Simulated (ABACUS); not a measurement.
## Ta: geometry relaxation (part 3 of 4)

The same run, continued: Ta (Fm-3m, 1 atom in the cell); Kohn-Sham DFT of a periodic cell, PBE, PseudoDojo NC SR 0.4.1 PBE standard, no spin polarisation (ABACUS 3.10.1); cutoff 1360.57 eV, 8×8×8 k-mesh, fermi-dirac of 0.05 eV. The structure derives from an entry of the Crystallography Open Database. It belongs to a series of runs on one base structure; here: pressure_kbar = 200.

Geometry of the input (Å; fractional positions):
```
0.0000  2.1100  2.1100
2.1100  0.0000  2.1100
2.1100  2.1100  0.0000
Ta 0.0000  0.0000  0.0000
```

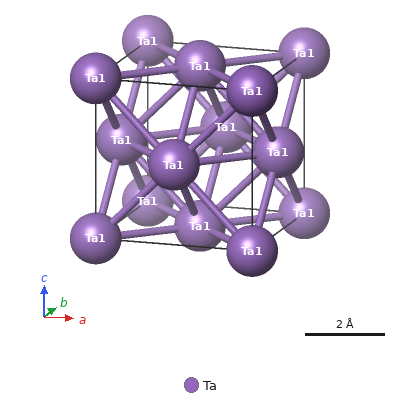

**Figure 1.** The structure as given in the input (ball-and-stick view of the cell 4 times as large as that of the calculation, set on its symmetry axes, seen slightly off an axis; atoms are numbered from 1 in the order of the input). An atom can appear more than once, as a periodic image.

What the program printed, continued
```
----------------------------------------------------------
 E_KohnSham     -130.1458440446      -1770.7250500263
 E_KS(sigma->0) -130.1453444700      -1770.7182529646
 E_Harris       -130.1458431782      -1770.7250382379
 E_band         -4.2423707998        -57.7204159058
 E_one_elec     -9.2859205355        -126.3414304574
 E_Hartree      12.8695466736        175.0991654373
 E_xc           -29.8385303117       -405.9740321846
 E_Ewald        -103.8899407218      -1413.4951586983
 E_entropy(-TS) -0.0009991493        -0.0135941234
 E_descf        0.0000000000         0.0000000000
 E_exx          0.0000000000         0.0000000000
 E_Fermi        1.6557859071         22.5281230043
----------------------------------------------------------

 charge density convergence is achieved
 final etot is -1770.72505002632 eV
 EFERMI = 22.52812300428 eV

 STATE ENERGY(eV) AND OCCUPATIONS    NSPIN == 1
[... levels at 29 further k points ...]

 correction force for each atom along direction 1 is -0.000000
 correction force for each atom along direction 2 is 0.000000
 correction force for each atom along direction 3 is -0.000000
------------------------------------------------------------------------------------------
 TOTAL-FORCE (eV/Angstrom)
------------------------------------------------------------------------------------------
                       Ta1         0.0000000000         0.0000000000         0.0000000000
------------------------------------------------------------------------------------------

----------------------------------------------------------------
 TOTAL-STRESS (KBAR)
----------------------------------------------------------------
       569.6302037369        -0.0000000000         0.0000000000
         0.0000000000       569.6302037369        -0.0000000000
         0.0000000000        -0.0000000000       569.6302037369
----------------------------------------------------------------
 TOTAL-PRESSURE: 569.630204 KBAR

 Largest gradient in force is 0.000000 eV/A.
 Threshold is 0.020000 eV/A.

 Largest gradient in stress is 369.630204 kbar.
 Threshold is 0.500000 kbar.

 Relaxation is not converged yet!
CARTESIAN COORDINATES ( UNIT =       5.638925023800 Bohr ).
    atom                   x                   y                   z     mag                  vx                  vy                  vz
tauc_Ta1            0.0000000000        0.0000000000        0.0000000000  0.0000        0.0000000000        0.0000000000        0.0000000000

                          Volume (Bohr^3) = 122.946251
                             Volume (A^3) = 18.218733

 Lattice vectors: (Cartesian coordinate: in unit of a_0)
            +0.000000           +0.699894           +0.699894
            +0.699894           -0.000000           +0.699894
            +0.699894           +0.699894           +0.000000
 Reciprocal vectors: (Cartesian coordinate: in unit of 2 pi/a_0)
            -0.714394           +0.714394           +0.714394
            +0.714394           -0.714394           +0.714394
            +0.714394           +0.714394           -0.714394

 -------------------------------------------
 STEP OF RELAXATION : 6
 -------------------------------------------

[... set-up of the moved cell ...]

 LCAO ALGORITHM --------------- ION=   6  ELEC=   1--------------------------------

 Density error is 0.023632890547
----------------------------------------------------------
     Energy           Rydberg                 eV
----------------------------------------------------------
 E_KohnSham     -130.1838893627      -1771.2426831347
 E_Harris       -130.5887515793      -1776.7511161855
 E_Fermi        1.3761166733         18.7230278699
----------------------------------------------------------

[... 5 further cycles ...]
 LCAO ALGORITHM --------------- ION=   6  ELEC=   7--------------------------------

 Density error is 0.000000001151
----------------------------------------------------------
     Energy           Rydberg                 eV
----------------------------------------------------------
 E_KohnSham     -130.1845771717      -1771.2520412565
 E_KS(sigma->0) -130.1840052425      -1771.2442597595
 E_Harris       -130.1845771698      -1771.2520412303
 E_band         -8.0365991029        -109.3435403405
 E_one_elec     -17.1836703264       -233.7958289919
 E_Hartree      14.7621692010        200.8496159735
 E_xc           -29.5974110594       -402.6934364556
 E_Ewald        -98.1645211285       -1335.5968287886
 E_entropy(-TS) -0.0011438585        -0.0155629939
 E_descf        0.0000000000         0.0000000000
 E_exx          0.0000000000         0.0000000000
 E_Fermi        1.3653039834         18.5759136767
----------------------------------------------------------

 charge density convergence is achieved
 final etot is -1771.25204125646 eV
 EFERMI = 18.57591367665 eV

 STATE ENERGY(eV) AND OCCUPATIONS    NSPIN == 1
[... levels at 29 further k points ...]

 correction force for each atom along direction 1 is 0.000000
 correction force for each atom along direction 2 is 0.000000
 correction force for each atom along direction 3 is 0.000000
------------------------------------------------------------------------------------------
 TOTAL-FORCE (eV/Angstrom)
------------------------------------------------------------------------------------------
                       Ta1         0.0000000000         0.0000000000         0.0000000000
------------------------------------------------------------------------------------------

----------------------------------------------------------------
 TOTAL-STRESS (KBAR)
----------------------------------------------------------------
        83.1379850648         0.0000000000         0.0000000000
        -0.0000000000        83.1379850648         0.0000000000
         0.0000000000         0.0000000000        83.1379850648
----------------------------------------------------------------
 TOTAL-PRESSURE: 83.137985 KBAR

 Largest gradient in force is 0.000000 eV/A.
 Threshold is 0.020000 eV/A.

 Largest gradient in stress is 116.862015 kbar.
 Threshold is 0.500000 kbar.

 Relaxation is not converged yet!
CARTESIAN COORDINATES ( UNIT =       5.638925023800 Bohr ).
    atom                   x                   y                   z     mag                  vx                  vy                  vz
tauc_Ta1            0.0000000000        0.0000000000        0.0000000000  0.0000        0.0000000000        0.0000000000        0.0000000000

                          Volume (Bohr^3) = 121.189567
                             Volume (A^3) = 17.958420

 Lattice vectors: (Cartesian coordinate: in unit of a_0)
            +0.000000           +0.696544           +0.696544
            +0.696544           -0.000000           +0.696544
            +0.696544           +0.696544           +0.000000
 Reciprocal vectors: (Cartesian coordinate: in unit of 2 pi/a_0)
            -0.717829           +0.717829           +0.717829
            +0.717829           -0.717829           +0.717829
            +0.717829           +0.717829           -0.717829

 -------------------------------------------
 STEP OF RELAXATION : 7
 -------------------------------------------

[... set-up of the moved cell ...]

 LCAO ALGORITHM --------------- ION=   7  ELEC=   1--------------------------------

 Density error is 0.014742010030
----------------------------------------------------------
     Energy           Rydberg                 eV
----------------------------------------------------------
 E_KohnSham     -130.1831041013      -1771.2319991050
 E_Harris       -129.9339372784      -1767.8419105611
 E_Fermi        1.3811886550         18.7920357205
----------------------------------------------------------

[... 5 further cycles ...]
 LCAO ALGORITHM --------------- ION=   7  ELEC=   7--------------------------------

 Density error is 0.000000002189
----------------------------------------------------------
     Energy           Rydberg                 eV
----------------------------------------------------------
 E_KohnSham     -130.1833966239      -1771.2359790788
 E_KS(sigma->0) -130.1828154994      -1771.2280724741
 E_Harris       -130.1833966577      -1771.2359795391
 E_band         -7.7331352113        -105.2147022782
 E_one_elec     -16.5277723692       -224.8718794679
 E_Hartree      14.5984494942        198.6220950867
 E_xc           -29.6163544412       -402.9511743879
 E_Ewald        -98.6365570587       -1342.0192071003
 E_entropy(-TS) -0.0011622490        -0.0158132095
 E_descf        0.0000000000         0.0000000000
 E_exx          0.0000000000         0.0000000000
 E_Fermi        1.3876523050         18.8799781914
----------------------------------------------------------

 charge density convergence is achieved
 final etot is -1771.23597907884 eV
 EFERMI = 18.87997819141 eV

 STATE ENERGY(eV) AND OCCUPATIONS    NSPIN == 1
[... levels at 29 further k points ...]

 correction force for each atom along direction 1 is 0.000000
 correction force for each atom along direction 2 is -0.000000
 correction force for each atom along direction 3 is 0.000000
------------------------------------------------------------------------------------------
 TOTAL-FORCE (eV/Angstrom)
------------------------------------------------------------------------------------------
                       Ta1         0.0000000000         0.0000000000         0.0000000000
------------------------------------------------------------------------------------------

----------------------------------------------------------------
 TOTAL-STRESS (KBAR)
----------------------------------------------------------------
       114.9239016019         0.0000000000        -0.0000000000
        -0.0000000000       114.9239016019        -0.0000000000
         0.0000000000        -0.0000000000       114.9239016019
----------------------------------------------------------------
 TOTAL-PRESSURE: 114.923902 KBAR

 Largest gradient in force is 0.000000 eV/A.
 Threshold is 0.020000 eV/A.

 Largest gradient in stress is 85.076098 kbar.
 Threshold is 0.500000 kbar.

 Relaxation is not converged yet!
CARTESIAN COORDINATES ( UNIT =       5.638925023800 Bohr ).
    atom                   x                   y                   z     mag                  vx                  vy                  vz
tauc_Ta1            0.0000000000        0.0000000000        0.0000000000  0.0000        0.0000000000        0.0000000000        0.0000000000

                          Volume (Bohr^3) = 115.671763
                             Volume (A^3) = 17.140766

 Lattice vectors: (Cartesian coordinate: in unit of a_0)
            +0.000000           +0.685808           +0.685808
            +0.685808           -0.000000           +0.685808
            +0.685808           +0.685808           +0.000000
 Reciprocal vectors: (Cartesian coordinate: in unit of 2 pi/a_0)
            -0.729067           +0.729067           +0.729067
            +0.729067           -0.729067           +0.729067
            +0.729067           +0.729067           -0.729067

 -------------------------------------------
 STEP OF RELAXATION : 8
 -------------------------------------------

[... set-up of the moved cell ...]

 LCAO ALGORITHM --------------- ION=   8  ELEC=   1--------------------------------

 Density error is 0.002825611408
----------------------------------------------------------
     Energy           Rydberg                 eV
----------------------------------------------------------
 E_KohnSham     -130.1770404947      -1771.1494995042
 E_Harris       -130.1296434733      -1770.5046299458
 E_Fermi        1.4616137907         19.8862758282
----------------------------------------------------------

[... 3 further cycles ...]
 LCAO ALGORITHM --------------- ION=   8  ELEC=   5--------------------------------

 Density error is 0.000000041838
----------------------------------------------------------
     Energy           Rydberg                 eV
----------------------------------------------------------
 E_KohnSham     -130.1770510803      -1771.1496435291
 E_KS(sigma->0) -130.1764733271      -1771.1417827936
 E_Harris       -130.1770508685      -1771.1496406480
 E_band         -6.7255580129        -91.5059112043
 E_one_elec     -14.3913541814       -195.8044188028
 E_Hartree      14.0760075046        191.5139071529
 E_xc           -29.6798943321       -403.8156789541
 E_Ewald        -100.1806545650      -1363.0277314542
 E_entropy(-TS) -0.0011555064        -0.0157214708
 E_descf        0.0000000000         0.0000000000
 E_exx          0.0000000000         0.0000000000
 E_Fermi        1.4627979416         19.9023870279
----------------------------------------------------------

 charge density convergence is achieved
 final etot is -1771.14964352905 eV
 EFERMI = 19.90238702787 eV

 STATE ENERGY(eV) AND OCCUPATIONS    NSPIN == 1
[... levels at 29 further k points ...]

 correction force for each atom along direction 1 is -0.000000
 correction force for each atom along direction 2 is 0.000000
 correction force for each atom along direction 3 is 0.000000
------------------------------------------------------------------------------------------
 TOTAL-FORCE (eV/Angstrom)
------------------------------------------------------------------------------------------
                       Ta1         0.0000000000         0.0000000000         0.0000000000
------------------------------------------------------------------------------------------

----------------------------------------------------------------
 TOTAL-STRESS (KBAR)
----------------------------------------------------------------
       226.4840310717         0.0000000000         0.0000000000
        -0.0000000000       226.4840310717        -0.0000000000
         0.0000000000         0.0000000000       226.4840310717
----------------------------------------------------------------
 TOTAL-PRESSURE: 226.484031 KBAR

 Largest gradient in force is 0.000000 eV/A.
 Threshold is 0.020000 eV/A.

 Largest gradient in stress is 26.484031 kbar.
 Threshold is 0.500000 kbar.

 Relaxation is not converged yet!
CARTESIAN COORDINATES ( UNIT =       5.638925023800 Bohr ).
    atom                   x                   y                   z     mag                  vx                  vy                  vz
tauc_Ta1            0.0000000000        0.0000000000        0.0000000000  0.0000        0.0000000000        0.0000000000        0.0000000000

                          Volume (Bohr^3) = 116.920580
                             Volume (A^3) = 17.325822

 Lattice vectors: (Cartesian coordinate: in unit of a_0)
            +0.000000           +0.688268           +0.688268
            +0.688268           -0.000000           +0.688268
            +0.688268           +0.688268           +0.000000
 Reciprocal vectors: (Cartesian coordinate: in unit of 2 pi/a_0)
            -0.726462           +0.726462           +0.726462
            +0.726462           -0.726462           +0.726462
            +0.726462           +0.726462           -0.726462

 -------------------------------------------
 STEP OF RELAXATION : 9
 -------------------------------------------

[... set-up of the moved cell ...]

 LCAO ALGORITHM --------------- ION=   9  ELEC=   1--------------------------------

 Density error is 0.004867788954
```

Time and hardware: the PBE cell relaxation behind this took 14 s of wall time on 4 MPI ranks of Intel Xeon 6975P-C (Granite Rapids). Command: `OMP_NUM_THREADS=1 mpirun -np 4 abacus > log`. The host was shared with other jobs.
